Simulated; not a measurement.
**Al2Ru: density, localisation and related maps**

The calculation's input:

```
crystal:
  lattice:
    - [-3.121357764, 0.0, 0.0]
    - [0.0, -3.121357764, 0.0]
    - [0.0, 0.0, 16.8462082954]
  atoms:
    - { symbol: Al, position: [0.5, 0.5, 0.5795380412] }
    - { symbol: Al, position: [1.0, 1.0, 0.3295380412] }
    - { symbol: Al, position: [0.5, 0.5, 0.0795380412] }
    - { symbol: Al, position: [1.0, 1.0, 0.8295380412] }
    - { symbol: Al, position: [0.0, 0.0, 0.1704619588] }
    - { symbol: Al, position: [0.5, 0.5, 0.9204619588] }
    - { symbol: Al, position: [0.0, 0.0, 0.6704619588] }
    - { symbol: Al, position: [0.5, 0.5, 0.4204619588] }
    - { symbol: Ru, position: [0.0, 0.0, 0.5] }
    - { symbol: Ru, position: [0.5, 0.5, 0.25] }
    - { symbol: Ru, position: [0.0, 0.0, 0.0] }
    - { symbol: Ru, position: [0.5, 0.5, 0.75] }
basis:
  ecutwfc: 420
kpoints:
  mp_grid: { grid: [15, 15, 3] }
hamiltonian:
  xc: pbesol
scf:
  occupations: { method: gaussian, width: 0.15 }
output:
  forces: true
  stress: true
  eigenvalues: true
  write_density: true
  write_potential: true
  elf: true
  volumetric_format: npy
```

Run with:

```sh
dft run input.yaml --threads 2 --pin off --max-ram 5120MiB --backend cpu --events-out ev --progress --plain --runs-dir out
```

Space group I4/mmm; a cell that goes back to a database of computed crystals (as listed there, or changed since), not necessarily the ambient phase; computed without spin polarisation.

Computed with an electronic-structure code, DFT PBEsol, scalar-relativistic, plane waves, PAW.

In a PAW calculation such maps are meaningful between the atoms, not at the nuclei.

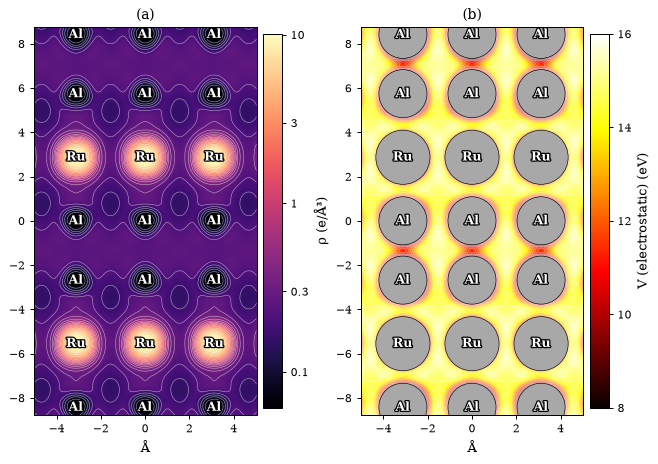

Figure 1. (a) valence pseudo-density; (b) electrostatic potential (local pseudopotential plus Hartree) felt by an electron on the (010) plane of the calculation cell. Grey discs cover the atomic cores in the potential map.

What do the fields say about this system?

Answer. The section cuts through Al and Ru sites.
Al–Al (2.68 Å): ρ is about 0.24 e/Å³ halfway.
Al–Ru (2.87 Å): ρ is about 0.3 e/Å³ halfway.
Between the atoms the lowest density in this plane is 0.15 e/Å³.
Outside the cores the potential energy rises away from the atoms and is highest about 1.7 Å from the nearest atoms; its zero is arbitrary.

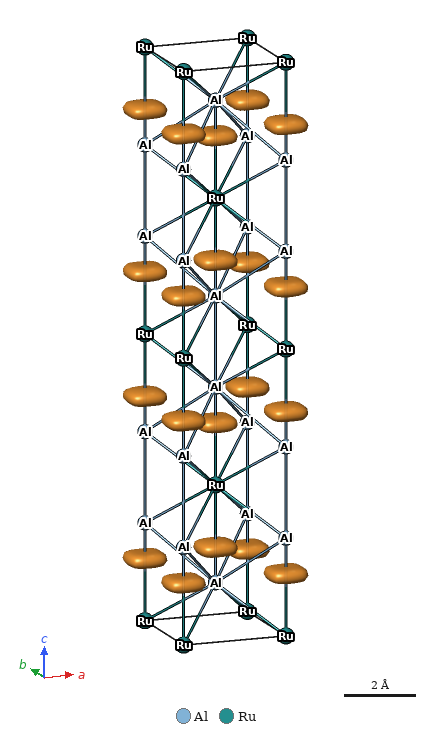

Figure 2. Isosurface of the ELF at 0.65 (orange), seen slightly off an axis. Core shells and regions of very low density are left out. Sticks mark near contacts.

What do the ELF domains correspond to?

Answer. The surface consists of eight lobes of the valence shell of Al pointing towards Ru (polar bonds), counted in one cell of 12 atoms. Any copies at cell faces, edges or corners count once. Profiles from the grid: Al–Ru (2.58 Å): the ELF is about 0.40 at the midpoint. Al–Al (2.68 Å): the ELF is about 0.45 at the midpoint.

Does the calculation make it a metal, or give it a gap?

Answer. It is metallic or semimetallic at this level of theory: no gap opens.

Run time: the PBEsol single point behind this (12 atoms in its input) took 14 s (wall time) on 2 threads of Intel Xeon Platinum 8488C (Sapphire Rapids), with a peak memory of 0.8 GiB. The host was shared, so the time is rough. The program was a development build.
